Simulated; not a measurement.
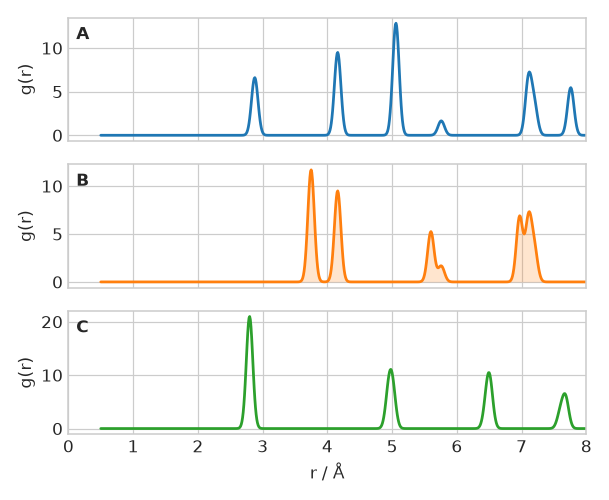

Calculated partial radial distribution functions of MnSb, each distance broadened by a Gaussian of σ = 0.05 Å. Structure used: the input geometry of an electronic-structure calculation (not necessarily at equilibrium).

```
Sb Mn
1.0
     4.15700    0.00000    0.00000
    -2.07850    3.60007    0.00000
     0.00000    0.00000    5.76500
Sb Mn
2 2
Direct
  0.33333 0.66667 0.75000
  0.66667 0.33333 0.25000
  0.00000 0.00000 0.50000
  0.00000 0.00000 0.00000
```

Assign each lettered curve to its atom pair.

Answer. panel A is Mn–Mn (first distance 2.88 Å); panel B is Sb–Sb (first distance 3.75 Å); panel C is Sb–Mn (first distance 2.80 Å).

Give the first two coordination shells of each pair (distances closer than 0.12 Å counted as one shell; neighbours averaged over all atoms of the first element).

Answer.
| pair | first shell (Å) | neighbours in it | second shell (Å) | neighbours in the second |
| --- | --- | --- | --- | --- |
| Mn–Mn | 2.88 | 2 Mn per Mn | 4.16 | 6 |
| Sb–Sb | 3.75 | 6 Sb per Sb | 4.16 | 6 |
| Sb–Mn | 2.80 | 6 Mn per Sb | 4.95–5.01 | 12 |

Run time: the calculation behind this (8 atoms in its input) took 16 s on 2 threads (processor not recorded). The program was a development build.
